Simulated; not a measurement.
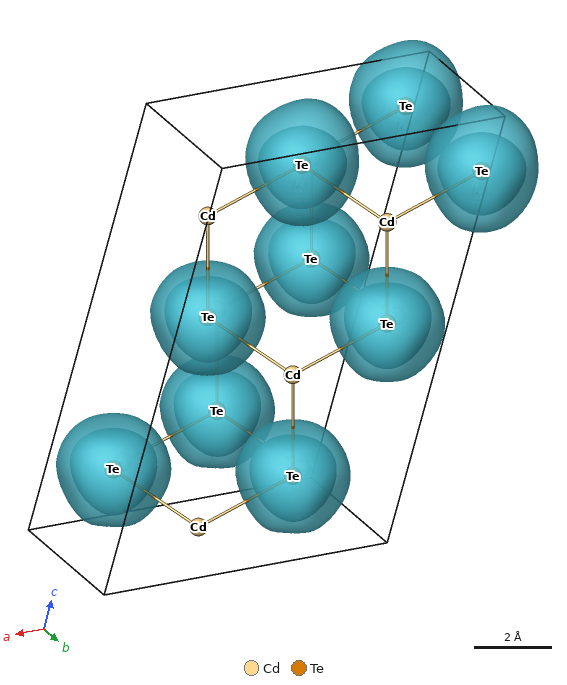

Figure. CdTe. Isosurface of the electron localisation function at 0.6 (cyan), seen at an oblique angle. Core shells and regions of very low density are left out. Sticks mark near contacts.

Space group Cm; not relaxed (largest force 0.4 eV/Å).

Method: DFT PBE, scalar-relativistic, plane waves, PAW.

Core electrons are frozen (PAW), and the valence fields are smoothed inside the atomic spheres.

```
CELL_PARAMETERS angstrom
6.61737 -3.30869 -3.30869
0.00000 3.30869 -3.30869
3.85991 7.99610 7.99610
ATOMIC_POSITIONS crystal
Cd 0.21877 0.50000 0.12503
Cd 0.71877 0.00000 0.12503
Cd 0.32990 0.00000 0.79170
Cd 0.82990 0.50000 0.79170
Cd 0.02433 0.50000 0.45837
Cd 0.52433 0.00000 0.45837
Te 0.03129 0.00000 0.87503
Te 0.53129 0.50000 0.87503
Te 0.22573 0.00000 0.54170
Te 0.72573 0.50000 0.54170
Te 0.42016 0.00000 0.20837
Te 0.92016 0.50000 0.20837
```

Q: Describe the localisation domains.

A: At this value the surface marks out six regions wrapped around Te (the valence shell of each), counted in one cell of 12 atoms. Any copies at cell faces, edges or corners count once. Along the contacts the grid gives the following. Cd–Te (2.87 Å): the ELF is about 0.50 at the midpoint and 0.15 at its lowest between the atoms.

Run time: the PBE single point behind this (6 atoms in its input) needed 46 s of wall time on 2 threads of AMD EPYC 7R43 (Zen 3), with a peak memory of 0.87 GiB. Launch command: `dft run input.yaml --threads 2 --pin off --max-ram 5120MiB --backend cpu --events-out ev --progress --plain --runs-dir out`. The host was shared, and the program was a development build.
